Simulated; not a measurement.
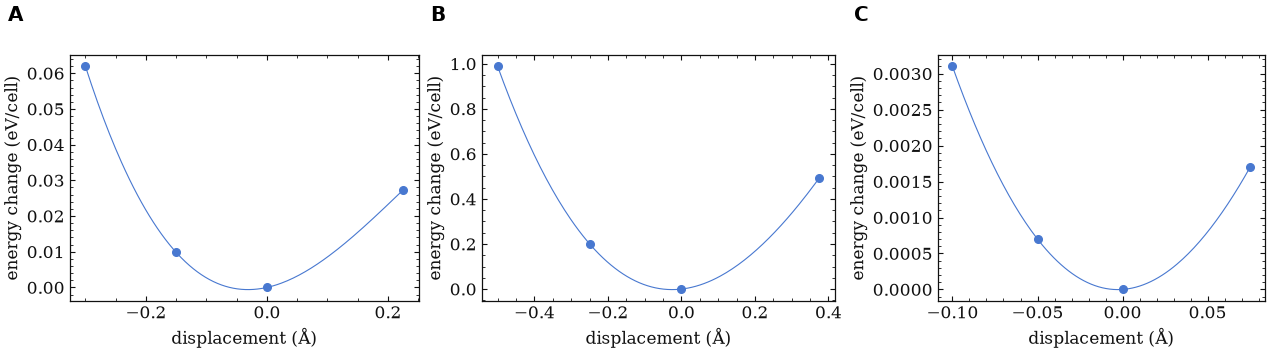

Each panel shows the energy change against displacement for one of these solids: BaCd₂P₂, P-3m1 (No. 164), 26.0 Å³/atom, moved element Cd, direction [0.0, -0.95757, -0.28822]; CdS, Fm-3m (No. 225), 20.9 Å³/atom, moved element Cd, direction [1.0, 0.0, 0.0]; CdSe, Fm-3m (No. 225), 23.7 Å³/atom, moved element Se, direction [0.0, 0.0, -1.0].

Computed with an electronic-structure code: all atoms of one element of a crystal moved along a line, all else fixed, by plane-wave density functional theory with PAW datasets, free energies less that of the undisturbed cell, pressure positive in compression; scalar-relativistic. Level: LDA, no spin polarisation.

Q: Which panel belongs to which solid?

A: A is CdS (energy change from 0.0000 eV/cell to 0.0619 eV/cell); B is BaCd₂P₂ (energy change from 0.0000 eV/cell to 0.9878 eV/cell); C is CdSe (energy change from 0.0000 eV/cell to 0.0031 eV/cell).

For BaCd₂P₂, limits of the calculation: odd k mesh can miss points on the zone edge; reference crystal is not relaxed.

For CdS, limits of the calculation: reference crystal is not relaxed.

For CdSe, limits of the calculation: reference crystal is not relaxed.

Cost: 12 of the runs behind this (LDA single point; inputs of 2 to 5 atoms) took 3.1 to 35 s of wall time each (median 14 s), on one thread (processor not recorded). Launch command: `dft run input.yaml --threads 1 --pin off --max-ram 1228MiB --backend cpu --events-out ev --progress --plain --runs-dir out`. The program was a development build.
